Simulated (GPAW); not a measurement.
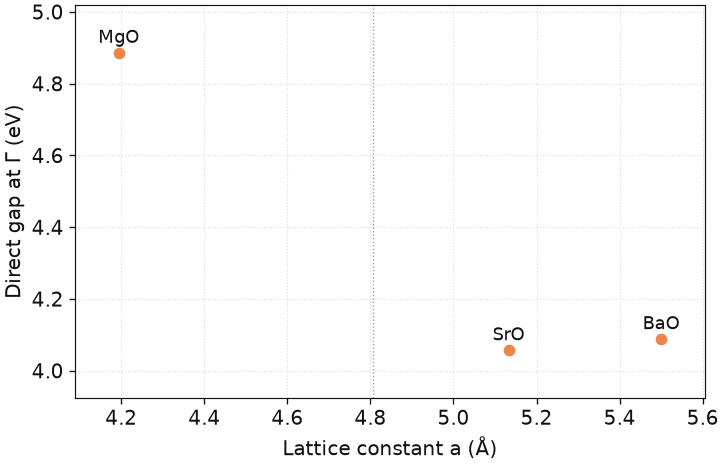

Direct gap at Γ, for four rocksalt crystals against the lattice constant, each in its database cell. All by GPAW with PBE, without spin-orbit coupling, no moments; potentials: GPAW PAW data sets (gpaw-data 1.2.1).

| compound | a (Å) | k mesh | Γ (eV) | smallest gap found (eV) |
| --- | --- | --- | --- | --- |
| MgO | 4.194 | 9×9×9 | 4.89 | 4.89 |
| SrO | 5.133 | 9×9×9 | 4.06 | 3.36 |
| BaO | 5.500 | 8×8×8 | 4.09 | 1.92 |

Question: CaO (a = 4.807 Å, dotted line) is left out. Estimate its value at Γ.

Answer: A straight line through the other values at Γ gives 4.43 eV. The run gives 4.73 eV at Γ, so the line misses by 0.30 eV: a straight line in the lattice constant doesn't capture this level.

Question: How does the value at Γ change from Mg to Ba?

Answer: MgO 4.89, CaO 4.73, SrO 4.06 and BaO 4.09 eV: it falls by 0.80 eV overall, and SrO and BaO lie too close to rank.

LDA, GGA and most meta-GGA functionals understate gaps. MgO and CaO: the cell is a database's computed one. BaO: spin-orbit coupling is left out, which matters for Ba. The cells aren't all at rest for this functional, so they lie at different pressures. In CaO, SrO and BaO the smallest gap is indirect or lies off these points.

Wall times with 2 atoms in the input: PBE single point (3 runs), 4.6 to 20 s each; PBE band structure, 43 s. They ran on one thread of AMD EPYC 9R45 (Zen 5) or Arm Neoverse V2. The times give a sense of scale, and aren't a controlled comparison. The hosts were shared with other jobs, which can slow a run.
